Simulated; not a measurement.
## Run report: Ti2O, geometry relaxation (part 1 of 2)

System: Ti2O (P-3m1, 3 atoms in the cell).
Method: DFT r2SCAN, scalar-relativistic, plane waves, PAW, no spin polarisation.

The structure derives from an entry of the Crystallography Open Database. Figures and captions count atoms from 1; the log counts them from 0 in places.

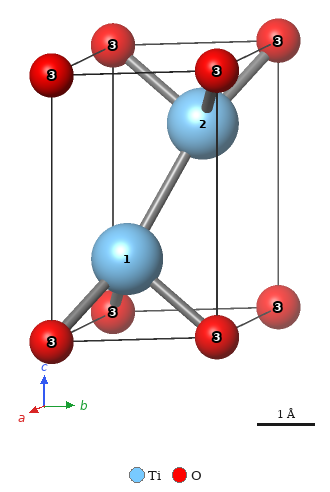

**Figure 1.** The structure as given in the input (ball-and-stick view of the cell of the calculation, seen slightly off an axis; atoms are numbered from 1 in the order of the input).

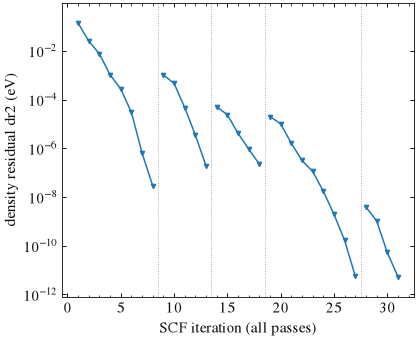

**Figure 2.** Convergence of the self-consistent field: density residual dr2 against the SCF iteration. The dotted lines part the SCF passes of the relaxation: geometry steps, rejected trials and re-solves on a re-selected basis. The 5 passes take 4 to 9 iterations each, 31 in all.

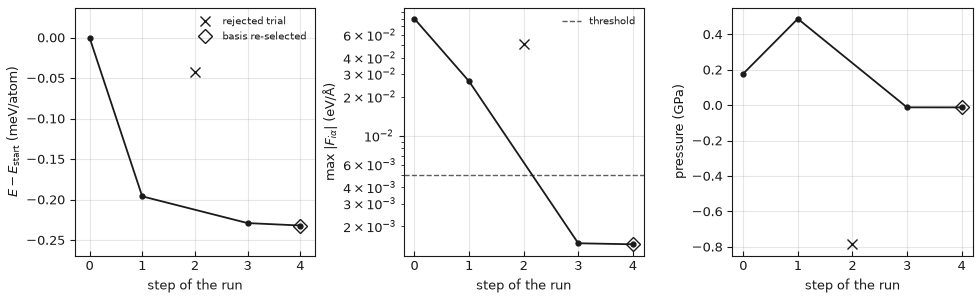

**Figure 3.** Progress of the relaxation, step by step (the first geometry is step 0 here and step 1 in the log). Over 3 geometry steps the energy falls by 0.2 meV per atom. Largest force component: 0.08 eV/Å at the start, 0.0015 eV/Å at the end. Pressure: 0.18 GPa at the start and −0.01 GPa at the end. The line search rejected the trial step at point 2 (counted from 0) and went back. The largest moves relative to the cell, 0.006 Å, are those of Ti1 and Ti2. O stays in place. Distances before and after: Ti1–Ti2 2.808 → 2.803 Å, Ti1–O3 2.136 → 2.140 Å. The space group stays P-3m1 (No. 164). A last SCF at the same geometry on a re-selected plane-wave basis shifts the energy by next to nothing (0.0 meV per atom). (Atoms are counted from 1 in the order of the input.)

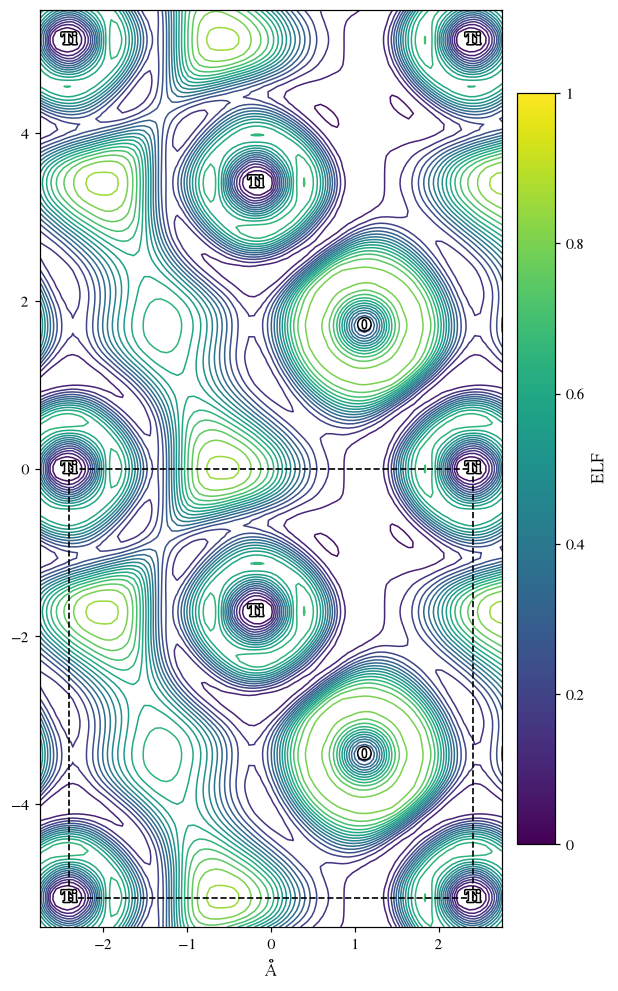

**Figure 4.** Electron localisation function on the (110) plane of the conventional cell. Ti–O (2.14 Å): the ELF is about 0.10 at the midpoint (no shared pair; the contact is polar). Ti–Ti (2.80 Å): the ELF is about 0.25 at the midpoint (no shared electron pair).  The strong features right at Ti lie inside the PAW spheres (semicore, d or f shells) and say nothing about bonding. The plotted fields are those of the smooth pseudo-waves, so they aren't physical inside the PAW spheres.

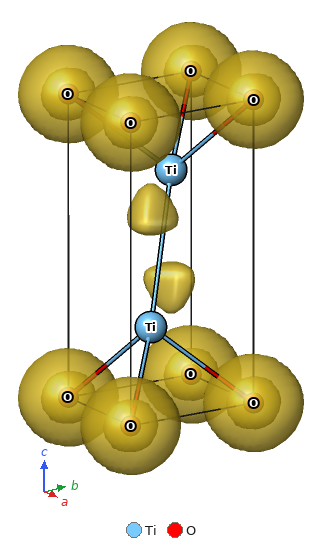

**Figure 5.** Isosurface of the electron localisation function at 0.75 (yellow), seen slightly off an axis. Core shells and regions of very low density are left out. Sticks mark near contacts. The outline is the cell set on symmetry axes. Values along some short contacts: Ti–O (2.14 Å): the ELF is about 0.10 at the midpoint (a polar contact without a shared pair, in a metal). Ti–Ti (2.80 Å): the ELF is about 0.25 at the midpoint; no localised pair between them.

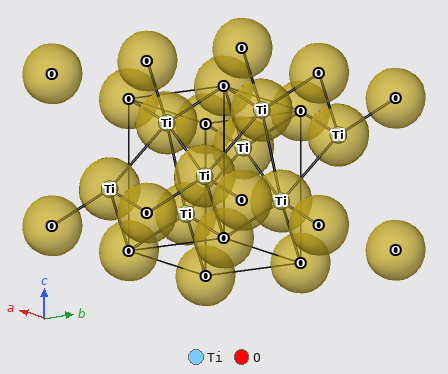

**Figure 6.** Isosurface of the valence pseudo-density at 0.6 e/Å³ (yellow), seen at an oblique angle. Sticks mark near contacts. The outline is the cell set on symmetry axes. At this value the density breaks into separate islands; it holds about 75 % of the electrons treated as valence (semicore included). It is pinched off along the Ti–O (2.14 Å) and Ti–Ti (2.80 Å) contacts. On the grid the lowest density along these lines, outside the cores, is 0.42 e/Å³ (Ti–O, 2.14 Å) and 0.23 e/Å³ (Ti–Ti, 2.80 Å).

These pictures come from the run below.

Input:
```yaml
crystal:
  lattice:
    - [2.9552489632, 0.0, 0.0]
    - [-1.4776244816, 2.5593206766, 0.0]
    - [0.0, 0.0, 4.7996841224]
  atoms:
    - { symbol: Ti, position: [0.6666666667, 0.3333333333, 0.2676625819] }
    - { symbol: Ti, position: [0.3333333333, 0.6666666667, 0.7323374181] }
    - { symbol: O, position: [0.0, 0.0, 0.0] }
basis:
  ecutwfc: 500
kpoints:
  mp_grid: { grid: [18, 18, 10] }
hamiltonian:
  xc: r2scan
scf:
  occupations: { method: gaussian, width: 0.1 }
output:
  forces: true
  stress: true
  eigenvalues: true
  write_density: true
  write_potential: true
  elf: true
  volumetric_format: npy
relax:
  adjacent_minimum: "off"
  f_tol: 0.005
  max_steps: 80
  cell: { stress_tol: 0.05 }
```

Run as:
```bash
dft run input.yaml --threads 1 --pin off --max-ram 2560MiB --backend cpu --events-out ev --progress --plain --runs-dir out
```

Output:
```
Engine: dft, x86_64-unknown-linux-gnu
Pseudopotentials: kind: paw
Pseudopotential: Ti, paw, valence charge 12, recommended cutoff 500 eV (meta_gga), Ti.paw
Pseudopotential: O, paw, valence charge 6, recommended cutoff 500 eV (meta_gga), O.paw
Functional definition: r2SCAN
  parameter k0 = 0.174
  parameter k1 = 0.065
  parameter a1 = 4.9479
  exchange = r2scan_x(k0 = k0, k1 = k1, a1 = a1)
  correlation = r2scan_c
Crystal: 3 atoms, lattice volume = 36.302 Å³
Basis set: ecut = 500 eV, 941 PW (Γ), exchange–correlation on 96×96×144 points (64 copies of the dense FFT grid, shifted against one another)
Bands: 19, of which v1, the nominal top of the filled ones, is band 15 counted from 1 (14 counted from 0)
Symmetry: 12 space group operations
Space group: P-3m1 (ITA 164), of the structure as read, at distance tolerance 3.3e-5 Å
k-points: 330 of 3240
Non-local potential: Ti, projectors of the file, l = 0: 3, l = 1: 2, l = 2: 3, l = 3: 1
Non-local potential: O, projectors of the file, l = 0: 2, l = 1: 2, l = 2: 1
PAW form: soft (Blöchl's): semilocal exchange-correlation on the pseudo side does not see the compensation charge
PAW frozen core: Ti, regenerated for the run's functional (the file was generated under x = pbe(κ = 0.804, μ = 0.2195149727645171), c = pbe(β = 0.06672455060314922))
PAW frozen core: O, regenerated for the run's functional (the file was generated under x = pbe(κ = 0.804, μ = 0.2195149727645171), c = pbe(β = 0.06672455060314922))
PAW one-centre angular grid: Ti, 590 points (default); XC on 160 Gauss nodes
PAW one-centre angular grid: O, 302 points (default); XC on 160 Gauss nodes
Initial density: superposition of atomic densities (neutral atoms: chi_scale 0, normalization atom), corrected by the library's trained network
Initial wavefunctions: pseudopotential atomic-orbital guess
Functional: x = r2scan, c = r2scan; τ floored in thin density (d = 2e-4 eV/Å³)
SCF iter   1: F=—  HF=-5580.585802 eV  |F-HF|=—  |Δ(HF+E_count)|=         —  Δρ=1.96e-2  dr2=1.37e-1  dr2_τ=1.03e-1  ethr=1.77e-3  ⟨swp⟩=4.2  Hψ=23855  notcnv=0
preconditioner: auto → Kerker (q_TF=auto, 2.643 Å⁻¹)  [metal: Δε(μ)=0.007 eV  Ē_g=8.833 eV  σ=0.100 eV  W_gap=0.04  n_scr=10 (ndim 8)  ℏωp=23.1 eV  f_vac=0.000  D(μ)=0.98/eV (n_scr^D=2)]
SCF iter   2: F=—  HF=-5580.697498 eV  |F-HF|=—  |Δ(HF+E_count)|=   1.12e-1  Δρ=8.07e-3  dr2=2.49e-2  dr2_τ=2.09e-3  ethr=4.55e-4  ⟨swp⟩=2.0  Hψ=12540  notcnv=0
SCF iter   3: F=—  HF=-5580.697655 eV  |F-HF|=—  |Δ(HF+E_count)|=   1.57e-4  Δρ=3.88e-3  dr2=7.47e-3  dr2_τ=2.99e-4  ethr=8.30e-5  ⟨swp⟩=2.0  Hψ=7580  notcnv=0
SCF iter   4: F=—  HF=-5580.697834 eV  |F-HF|=—  |Δ(HF+E_count)|=   1.79e-4  Δρ=1.64e-3  dr2=1.03e-3  dr2_τ=8.95e-5  ethr=2.49e-5  ⟨swp⟩=2.0  Hψ=8001  notcnv=0
SCF iter   5: F=—  HF=-5580.697694 eV  |F-HF|=—  |Δ(HF+E_count)|=   1.41e-4  Δρ=6.84e-4  dr2=2.71e-4  dr2_τ=2.36e-5  ethr=3.43e-6  ⟨swp⟩=2.0  Hψ=8538  notcnv=0
SCF iter   6: F=—  HF=-5580.697654 eV  |F-HF|=—  |Δ(HF+E_count)|=   4.00e-5  Δρ=2.59e-4  dr2=2.97e-5  dr2_τ=1.03e-6  ethr=9.03e-7  ⟨swp⟩=2.0  Hψ=8170  notcnv=0
SCF iter   7: F=—  HF=-5580.697651 eV  |F-HF|=—  |Δ(HF+E_count)|=   2.84e-6  Δρ=4.63e-5  dr2=6.33e-7  dr2_τ=4.77e-8  ethr=9.91e-8  ⟨swp⟩=2.0  Hψ=8461  notcnv=0
SCF iter   8: F=-5580.697651 eV  HF=-5580.697651 eV  |F-HF|=7.10e-9  |Δ(HF+E_count)|=   1.00e-7  Δρ=9.53e-6  dr2=2.86e-8  dr2_τ=1.52e-9  ethr=3.33e-10  ⟨swp⟩=8.9  Hψ=40563  notcnv=0
SCF 1 converged in 8 iterations: F = -5580.697651 eV  dr2 = 2.86e-8
  greatest PAW one-centre occupation: 1.001 electrons in one spin orbital (limit 2), on the Ti atom at site 1 (counted from 0), in its partial waves of l = 1
relax step   1: F+E_penalty+E_count = -5580.69765100 eV  Δ(F+E_penalty+E_count) = +0.000e0 eV  max|allowed force component| = 8.003e-2 eV/Å  Δτ_max = 0.0000 Å  P = +0.178 GPa  Ω = 36.302 Å³  (8 SCF iters, dr2 threshold 1.00e-7 eV, accepted)
Crystal: 3 atoms, lattice volume = 36.230 Å³
Initial density: handed on by an earlier stage of this run
Initial wavefunctions: those handed on with the density
iter 1 solved again at ethr=3.54e-6 eV; its pass at ethr=3.10e-3 eV (dr2=1.06e-3 eV) is discarded
SCF iter   1: F=—  HF=-5580.696908 eV  |F-HF|=—  |Δ(HF+E_count)|=         —  Δρ=1.10e-3  dr2=1.02e-3  dr2_τ=3.02e-3  ethr=3.54e-6  ⟨swp⟩=2.9  Hψ=40072  notcnv=0
preconditioner: auto → Kerker (q_TF=auto, 2.644 Å⁻¹)  [metal: Δε(μ)=0.007 eV  Ē_g=8.607 eV  σ=0.100 eV  W_gap=0.04  n_scr=10 (ndim 8)  ℏωp=23.1 eV  f_vac=0.000  D(μ)=0.95/eV (n_scr^D=2)]
SCF iter   2: F=—  HF=-5580.698355 eV  |F-HF|=—  |Δ(HF+E_count)|=   1.45e-3  Δρ=6.47e-4  dr2=4.60e-4  dr2_τ=3.89e-6  ethr=3.39e-6  ⟨swp⟩=2.2  Hψ=10006  notcnv=0
SCF iter   3: F=—  HF=-5580.698248 eV  |F-HF|=—  |Δ(HF+E_count)|=   1.07e-4  Δρ=2.21e-4  dr2=4.66e-5  dr2_τ=2.44e-6  ethr=1.53e-6  ⟨swp⟩=2.3  Hψ=8038  notcnv=0
SCF iter   4: F=—  HF=-5580.698238 eV  |F-HF|=—  |Δ(HF+E_count)|=   9.49e-6  Δρ=9.49e-5  dr2=3.46e-6  dr2_τ=2.82e-7  ethr=1.55e-7  ⟨swp⟩=2.0  Hψ=7548  notcnv=0
SCF iter   5: F=-5580.698239 eV  HF=-5580.698239 eV  |F-HF|=1.78e-8  |Δ(HF+E_count)|=   6.32e-7  Δρ=2.75e-5  dr2=1.89e-7  dr2_τ=2.45e-8  ethr=1.00e-9  ⟨swp⟩=6.4  Hψ=38051  notcnv=0
SCF 2 converged in 5 iterations: F = -5580.698239 eV  dr2 = 1.89e-7
relax step   2: F+E_penalty+E_count = -5580.69823890 eV  Δ(F+E_penalty+E_count) = -5.879e-4 eV  max|allowed force component| = 2.635e-2 eV/Å  Δτ_max = 0.0046 Å  P = +0.488 GPa  Ω = 36.230 Å³  energy of the carried Pulay correction = +5.233e-5 eV  (5 SCF iters, dr2 threshold 3.00e-7 eV, accepted)
Crystal: 3 atoms, lattice volume = 36.451 Å³
iter 1 solved again at ethr=1.64e-7 eV; its pass at ethr=3.10e-3 eV (dr2=4.92e-5 eV) is discarded
```

Time and hardware: a run of the r2SCAN cell relaxation behind this (3 atoms in its input) needed 2.9 min on one thread of Intel Xeon Platinum 8259CL (Skylake/Cascade Lake), with a peak memory of 0.7 GiB. The host was shared, and the program was a development build.
